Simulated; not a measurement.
System: BaWO₄, space group I4_1/a (No. 88).

Input file:
```
crystal:
  lattice:
    - [-2.8028848674, 2.8028848674, 6.2761314681]
    - [2.8028848674, -2.8028848674, 6.2761314681]
    - [2.8028848674, 2.8028848674, -6.2761314681]
  atoms:
    - { symbol: Ba, position: [0.25, 0.75, 0.5] }
    - { symbol: Ba, position: [0.5, 0.5, 0.0] }
    - { symbol: W, position: [0.75, 0.25, 0.5] }
    - { symbol: W, position: [0.0, 0.0, 0.0] }
    - { symbol: O, position: [0.1516880625, 0.0489274331, 0.3596302669] }
    - { symbol: O, position: [0.6892971661, 0.7920577955, 0.6403697331] }
    - { symbol: O, position: [0.0607028339, 0.4579422045, 0.8596302669] }
    - { symbol: O, position: [0.5420577955, 0.4016880625, 0.6027606294] }
    - { symbol: O, position: [0.2079422045, 0.8483119375, 0.8972393706] }
    - { symbol: O, position: [0.9510725669, 0.3107028339, 0.1027606294] }
    - { symbol: O, position: [0.7989274331, 0.9392971661, 0.3972393706] }
    - { symbol: O, position: [0.5983119375, 0.2010725669, 0.1403697331] }
basis:
  ecutwfc: 420
kpoints:
  mp_grid: { grid: [6, 6, 6] }
hamiltonian:
  xc: pbesol
scf:
  occupations: { method: fixed }
output:
  eigenvalues: true
phonons:
  method: dfpt
  dielectric: true
  rigid_motions: translations
```

Command:
```bash
dft run input.yaml --threads 4 --pin off --max-ram 12288MiB --backend cpu --events-out ev --progress --plain --runs-dir out
```

Calculation: optical phonons of an insulator on the approach to the zone centre along x, y and z with the field of polar modes, imaginary frequencies are negative; plane waves with PAW datasets. Level: PBEsol, no spin polarisation.

- wave cutoff: 420 eV
- k mesh: 6×6×6
- occupations: fixed
- pressure: 0 GPa

Describe the result: the polar optical modes, transverse and longitudinal, for each direction of approach to the zone centre.

Along x the polar lines lie at 102.8, 113.7, 156.1, 256.9, 291.9, 314.1, 368.0, 794.9, 799.8, 885.8 cm⁻¹; along y the polar lines lie at 102.8, 113.7, 156.1, 256.9, 291.9, 314.1, 368.0, 794.9, 799.8, 885.8 cm⁻¹; along z the polar lines lie at 102.8, 130.6, 284.4, 291.9, 378.0, 799.8, 878.2 cm⁻¹ (lines above 2 % of the strongest).

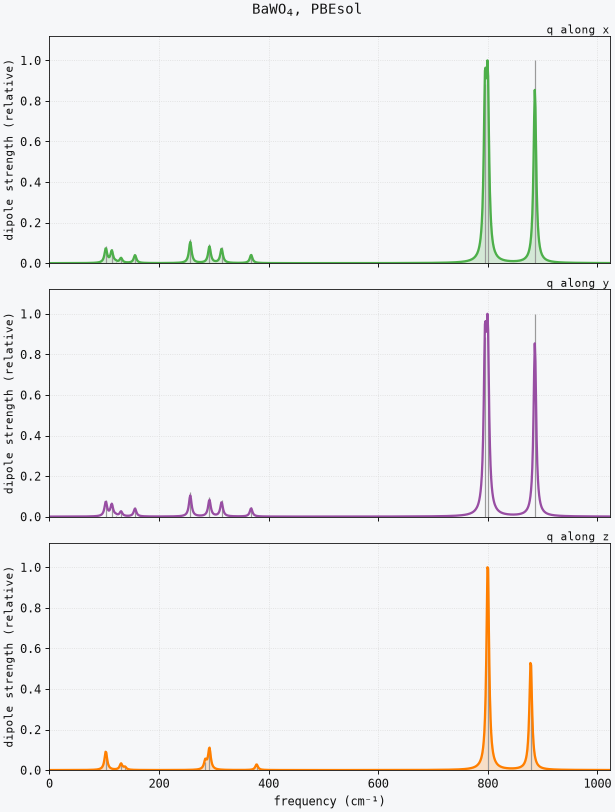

Lines are broadened by Lorentzians of 5.8 cm⁻¹ full width; each panel is scaled to its strongest line.

Run time: the PBEsol phonon run behind this needed 4 min of wall time on 4 threads of AMD EPYC 9R45 (Zen 5), with a peak memory of 5.5 GiB. The host was shared with other jobs. The program was a development build.
